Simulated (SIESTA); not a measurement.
## BN: 7 runs along one coordinate

System: BN (P6₃/mmc, 4 atoms in the cell).
Method: Kohn-Sham DFT of a periodic cell, PBE, PseudoDojo 0.4 standard, converted to PSML, no spin polarisation (SIESTA 5.4.2).

The 7 runs differ only in the geometry, by an even scaling of the cell at fixed fractional positions. The structure derives from an entry of the Crystallography Open Database.

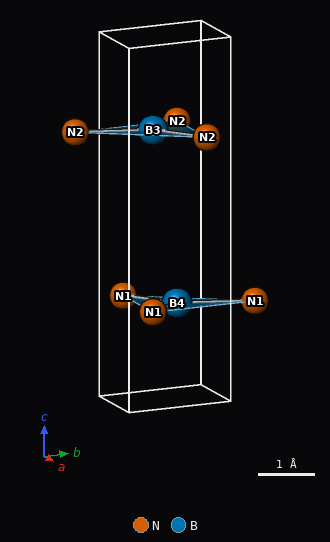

Figure 1. The structure of run 4 (polyhedral view of the cell of the calculation, seen slightly off an axis; polyhedra are completed across the faces of the cell; atoms are numbered from 1 in the order of the input). An atom can appear more than once, as a periodic image.

### Input of run 4
```
SystemName                      BN
SystemLabel                     BN
NumberOfSpecies                 2
NumberOfAtoms                   4
%block ChemicalSpeciesLabel
  1   7 N
  2   5 B
%endblock ChemicalSpeciesLabel

LatticeConstant                 1.0 Ang
%block LatticeVectors
     2.4982400000     0.0000000000     0.0000000000
    -1.2491200000     2.1635393048     0.0000000000
     0.0000000000     0.0000000000     6.6357000000
%endblock LatticeVectors
AtomicCoordinatesFormat         Ang
%block AtomicCoordinatesAndAtomicSpecies
     1.2491200001     0.7211797682     1.6589250000  1
    -0.0000000001     1.4423595366     4.9767750000  1
     1.2491200001     0.7211797682     4.9767750000  2
    -0.0000000001     1.4423595366     1.6589250000  2
%endblock AtomicCoordinatesAndAtomicSpecies

%block kgrid.MonkhorstPack
   12   0   0  0.0
    0  12   0  0.0
    0   0   4  0.0
%endblock kgrid.MonkhorstPack
XC.Functional                   GGA
XC.Authors                      PBE
PAO.BasisSize                   DZP
PAO.EnergyShift                 0.003 Ry
Mesh.Cutoff                     800 Ry
OccupationFunction              FD
ElectronicTemperature           0.05 eV
MaxSCFIterations                120
SCF.MustConverge                false
SCF.Mixer.Method                Pulay
SCF.Mixer.Weight                0.25
SCF.Mixer.History               8
SCF.DM.Tolerance                5.0e-05
SCF.H.Tolerance                 1.0e-03 eV
WriteForces                     true
Charge.Mulliken                 end
Charge.Hirshfeld                end
Charge.Voronoi                  end
SaveRho                         true
SaveElectrostaticPotential      true
```

Command:
```bash
siesta BN.fdf > BN.out 2>&1
```

Lattice vectors (Å) and fractional positions of run 4:
```
   2.498240    0.000000    0.000000
  -1.249120    2.163539    0.000000
   0.000000    0.000000    6.635700
N   0.666667  0.333333  0.250000
N   0.333333  0.666667  0.750000
B   0.666667  0.333333  0.750000
B   0.333333  0.666667  0.250000
```

Run 3 has the same physical settings and fractional positions; its lattice vectors (Å) are:
```
   2.481473    0.000000    0.000000
  -1.240736    2.149018    0.000000
   0.000000    0.000000    6.591164
```

### Results, with one run withheld

```tsv
run	volume per atom (Å³)	free energy per atom, from the lowest run given (meV)	pressure (GPa)	gap on the mesh (eV)
1	8.429	67.45	27.12	4.34
2	8.608	40.86	20.48	4.32
3	8.787	?	?	?
4	8.967	8.36	8.86	4.27
5	9.146	1.40	3.66	4.24
6	9.325	0.00	−1.07	4.21
7	9.505	3.60	−5.27	4.19
```

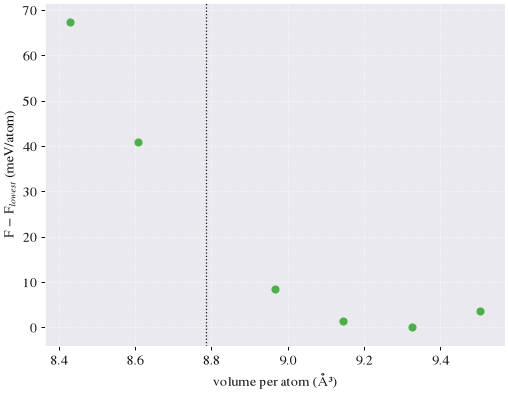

Figure 2. Free energy per atom of the runs given; the dotted line marks run 3.

What should run 3 give?

A cubic polynomial in V^(−2/3) (the Birch–Murnaghan form), fitted to the 6 runs given, misses them by at most 0.02 meV per atom. With x = V^(−2/3) − 0.23141 Å⁻², it reads F = 7.4965 + 3028 x + 2.9765e+05 x² − 3.8788e+05 x³ (meV per atom). At run 3 it gives 21.37 meV per atom, and the run itself gives 21.37. The slope of the fit gives a pressure −dF/dV of 14.43 GPa there, and the run prints 14.46 GPa. The fit has its minimum at 9.285 Å³ per atom, where V d²F/dV² gives 239 GPa. Cell shape and fractional positions are held, so this is the stiffness under even scaling; the relaxed bulk modulus wasn't computed and can be far lower in a crystal of layers, chains or molecules like this one. The gap on the mesh goes, without turning, from 4.34 eV in run 1 to 4.19 eV in run 7; run 3 has 4.29 eV. These are gaps of this functional on this mesh, which can miss the band edges; they aren't the measured gap.

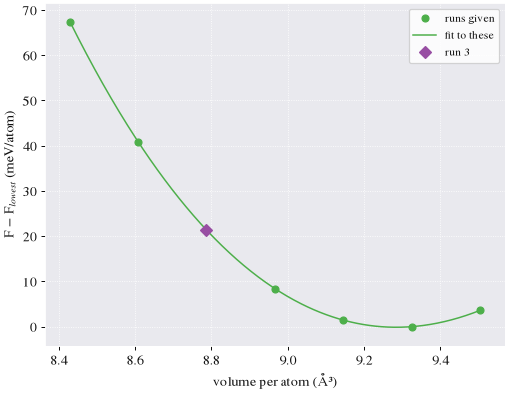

Figure 3. The fit and the withheld run.

### Some lines of the output (run 3)
```
[...]
outcell: Cell volume (Ang**3)        :     35.1489
stepf: Fermi-Dirac step function
siesta: Etot    =      -726.242164
siesta: FreeEng =      -726.242164
        iscf     Eharris(eV)        E_KS(eV)     FreeEng(eV)     dDmax    Ef(eV) dHmax(eV)
siesta: E_KS(eV) =             -728.8500
siesta: E_KS - E_eggbox =      -728.8500
siesta: Etot    =      -728.849977
siesta: FreeEng =      -728.849977
siesta:         Fermi =      -5.158165
siesta: Cell volume =         35.148902 Ang**3
    Orbital volume contribution        =           2.768583 eV
```

Notes: Points of doubt noted for this run: mulliken charges of long orbitals. With a small basis of atomic orbitals these values can differ much from converged plane-wave results.

Time and hardware: 7 timed runs behind this (PBE single point; inputs of 4 atoms) needed 66 to 77 s of wall time each (median 72 s), on one thread of Intel Xeon 6975P-C (Granite Rapids). The hosts were shared with other jobs, which can slow a run.
